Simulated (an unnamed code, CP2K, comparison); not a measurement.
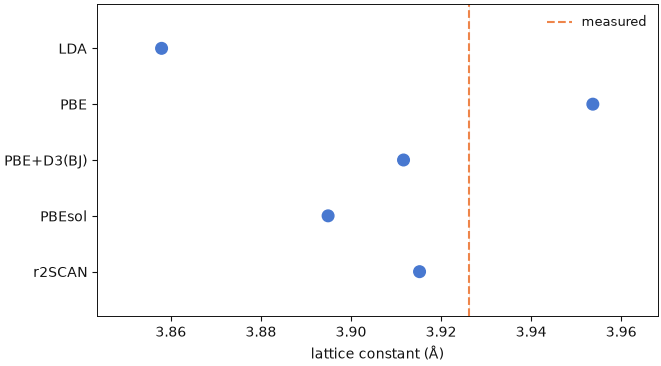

The plot gives the computed lattice constant a (P4/nmm, standard setting) by several levels of theory beside the measured value for BiCuSeO (ZrCuSiAs-type tetragonal), space group P4/nmm (No. 129).

Method: density functional and related methods for the ideal system with static nuclei, beside a published experiment (unnamed code).

```tsv
setting	value
measurement temperature	300 K
```

The measurement: XRD Rietveld refinement; undoped, two-step reactive sintering.

Settings: LDA: 420 eV, k mesh 10×10×4, own relaxed cell; PBE: 420 eV, k mesh 10×10×4, own relaxed cell; PBE+D3(BJ): 420 eV, k mesh 10×10×4, own relaxed cell; PBEsol: 420 eV, k mesh 10×10×4, own relaxed cell; r2SCAN: 500 eV, k mesh 10×10×4, own relaxed cell.

Q: What is the measured value?

A: The measured value is 3.9263 ± 0.0002 Å.

Q: Which level comes nearest, and how far is each from the measurement?

A: Nearest: r2SCAN. From nearest to farthest: r2SCAN 3.915 (−0.3 %); PBE+D3(BJ) 3.912 (−0.4 %); PBE 3.954 (+0.7 %); PBEsol 3.895 (−0.8 %); LDA 3.858 (−1.7 %) (values in Å).

Caveats: about the measurement and the calculation: same lattice constant of the same tetragonal phase; measured at 300 K, computed with static nuclei; runs made as convergence tests (coarser mesh, lower cutoff, thinner slab) are left out here.

Notes kept with the whole set of runs made for this paper; some concern runs or levels that aren't shown here:
- Warning in the output of PBE, cutoff lowered to 240 eV probe on 4×4×2, PBE, cutoff lowered to 240 eV relax on 10×10×4, PBE, cutoff lowered to 240 eV tight on 10×10×4: Warning: basis.ecutwfc = 240 eV is below the records' recommended 420 eV, and the density's cutoff is lower with it unless basis.ecutrho_ratio is high enough to keep the records' density cutoff: compare with a run at a higher cutoff
- Levels with a program named in square brackets are cheap methods (force fields, semi-empirical and tight-binding models, small bases), run as shipped; force fields were fitted by their makers to measured properties of such substances, so their agreement is no prediction.
- Cells, moduli and phonons were computed without spin-orbit coupling.
- The levels marked 'coarse k mesh' or 'cutoff lowered' are unconverged on purpose, to show what the saving costs.
- The runs used are flagged as follows: the cutoff lies below the one recommended for the datasets (PBE, cutoff lowered to 240 eV probe on 4×4×2, PBE, cutoff lowered to 240 eV relax on 10×10×4, PBE, cutoff lowered to 240 eV tight on 10×10×4).

The computed values:

```tsv
source	lattice constant (Å)
LDA	3.858
PBE	3.954
PBE+D3(BJ)	3.912
PBEsol	3.895
r2SCAN	3.915
measured	3.926
```

Wall times with 8 atoms in the input, where recorded: PBE single point in the unnamed code (3 runs), 4.4 to 7.1 s each on 1 to 2 threads; PBE cell relaxation in the unnamed code (5 runs), 38 s to 9.7 min each on 1 to 2 threads; LDA cell relaxation in the unnamed code, 5.4 min on 2 threads; PBEsol cell relaxation in the unnamed code, 6.5 min on 2 threads; PBE+D3(BJ) cell relaxation in the unnamed code, 6.5 min on 2 threads; r2SCAN cell relaxation in the unnamed code, 7.9 min on 2 threads. They ran on various Arm Neoverse and Intel Xeon processors. The hosts were shared, so the times are rough. The unnamed code was a development build.
